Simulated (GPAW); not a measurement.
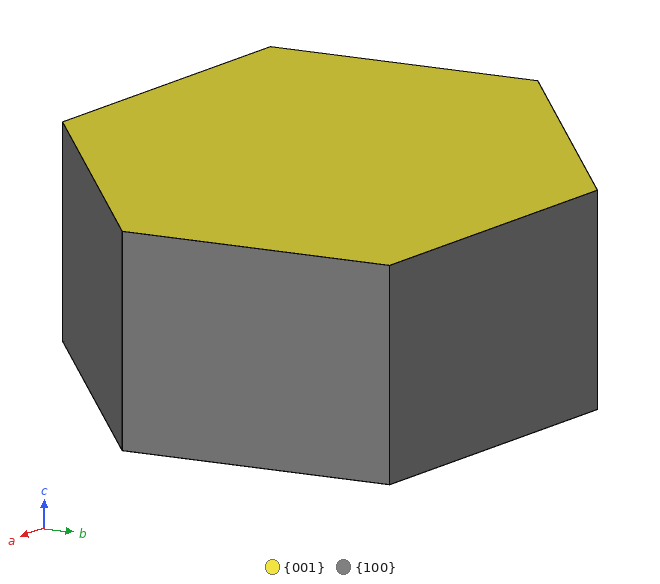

HfTe2, space group P-3m1 (No. 164), a = 3.992 Å, b = 3.992 Å, c = 7.032 Å, α = 90.00°, β = 90.00°, γ = 120.00°. The shape was computed with the Donnay–Harker form of the Bravais–Friedel law: planes with larger spacing d grow more slowly and so show as larger faces; centring, glide planes and screw axes halve or divide d. Source: a cell listed in the Materials Project, as set up for an electronic-structure calculation. Forms under 0.4 % of the area are left out.

Question: How many faces does the whole crystal have, by form?

Answer: 8 faces: 2 of {001} and 6 of {100}.

Question: List the forms with their spacings and shares.

Answer:
```csv
form,faces,d (Å),share of area (%)
{001},2,7.032,50.4
{100},6,3.458,49.6
```

Time and hardware: a run of the PBE single point behind this (3 atoms in its input) needed 61 s on one thread of Intel Xeon Platinum 8259CL (Skylake/Cascade Lake). The host was shared with other jobs, which can slow a run.
